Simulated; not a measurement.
System: SrVO₃, space group Pm-3m (No. 221).

Starting cell:
```xyz
5
Lattice="3.8404 0.0000 0.0000 0.0000 3.8404 0.0000 0.0000 0.0000 3.8404" Properties=species:S:1:pos:R:3 pbc="T T T"
Sr    1.9202    1.9202    1.9202
V     0.0000    0.0000    0.0000
O     1.9202    0.0000    0.0000
O     0.0000    1.9202    0.0000
O     0.0000    0.0000    1.9202
```

One of the inputs:
```
crystal:
  lattice:
    - [3.8403766576, 0.0, 0.0]
    - [0.0, 3.8403766576, 0.0]
    - [0.0, 0.0, 3.8403766576]
  atoms:
    - { symbol: Sr, position: [0.5, 0.5, 0.5] }
    - { symbol: V, position: [0.0, 0.0, 0.0] }
    - { symbol: O, position: [0.5, 0.0, 0.0] }
    - { symbol: O, position: [0.0, 0.5, 0.0] }
    - { symbol: O, position: [0.0, 0.0, 0.5] }
basis:
  ecutwfc: 500
  ecutrho_ratio: 4
kpoints:
  mp_grid: { grid: [8, 8, 8] }
hamiltonian:
  xc: r2scan
scf:
  occupations: { method: gaussian, width: 0.05 }
output:
  forces: true
  stress: true
  eigenvalues: true
```

Command:
```bash
dft run input.yaml --threads 4 --pin off --max-ram 7168MiB --backend cpu --events-out ev --progress --plain --runs-dir out
```

How it was computed, with an electronic-structure code: plane-wave density functional theory, PAW datasets, Gaussian smearing 0.05 eV: magnetic starts at the geometry given; energies counted from the first row's state on a like mesh; signs (u up, d down) over the magnetic atoms in order. Level: r2SCAN, collinear spin.

PAW set soft_2; wave cutoff 500 eV; k mesh of first row 8×8×8.

Key: 1 = ferromagnetic (signs u); 2 = no spin polarisation; 3 = small parallel starting moments (signs u).

What does the calculation give for the energy relative to the first start of each magnetic start?

Among these starts the lowest are no. 1 and no. 3, which are equal within what the calculation resolves; no. 2 is 13.78 meV/atom higher. In rising order: no. 1 (0.00), no. 3 (0.00), no. 2 (13.78), in meV/atom. The largest moment, in μB, is 0.82 for no. 1, 0.00 for no. 2 and 0.82 for no. 3. The pressure, in GPa, is 0.00 for no. 1, −1.92 for no. 2 and 0.00 for no. 3.

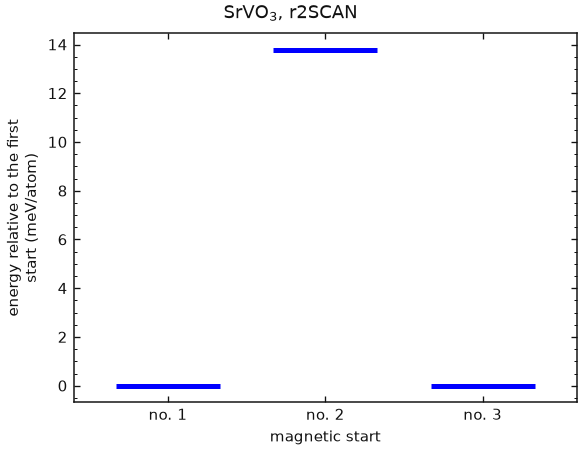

Time and hardware: 3 of the runs behind this (r2SCAN single point; inputs of 5 atoms) took 0.8 to 2.5 s of wall time each, on 4 threads of AMD EPYC 9R45 (Zen 5). The hosts were shared, so the times are rough. The program was a development build.
